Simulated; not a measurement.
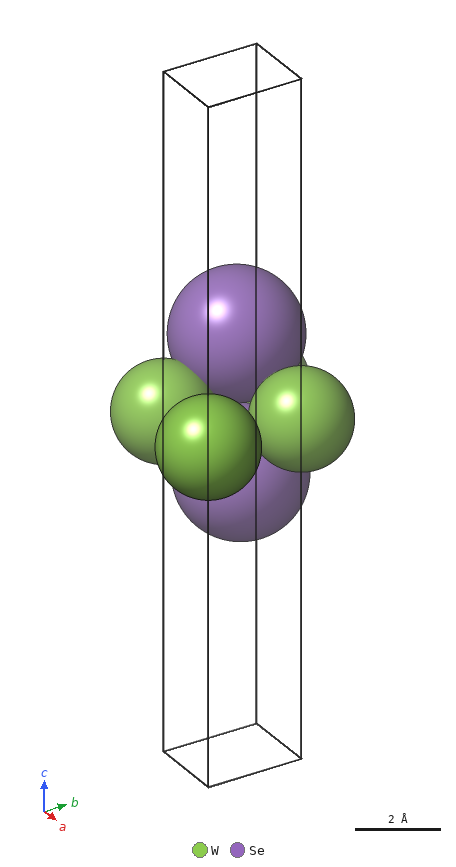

An orthographic space-filling view of the structure, slightly off an axis. The lines enclose the simulation cell; boundary atoms appear with their images.

- The stoichiometry is WSe2.
- Cell content 1 W, 2 Se; Z = 1.
- W is coordinated by six Se in a distorted trigonal prismatic arrangement at about 2.3 to 2.7 Å. About every Se there are three W in a trigonal pyramidal arrangement at about 2.3 to 2.7 Å. Some metal-metal contacts may not be counted.

It goes back to a structure listed in the Materials Project. The cell was then strained or its atoms displaced on purpose. A calculation with the program used it as input.

At this level of theory the run's own cell isn't at rest (force components up to 2.8 eV/Å), so its distances can differ from those at equilibrium, the more so the softer the solid.

The r2SCAN single point behind this (3 atoms in its input) took 52 s of wall time on 2 threads of Arm Neoverse V2, with a peak memory of 1.1 GiB. The host was shared, so the time is rough. The program was a development build.
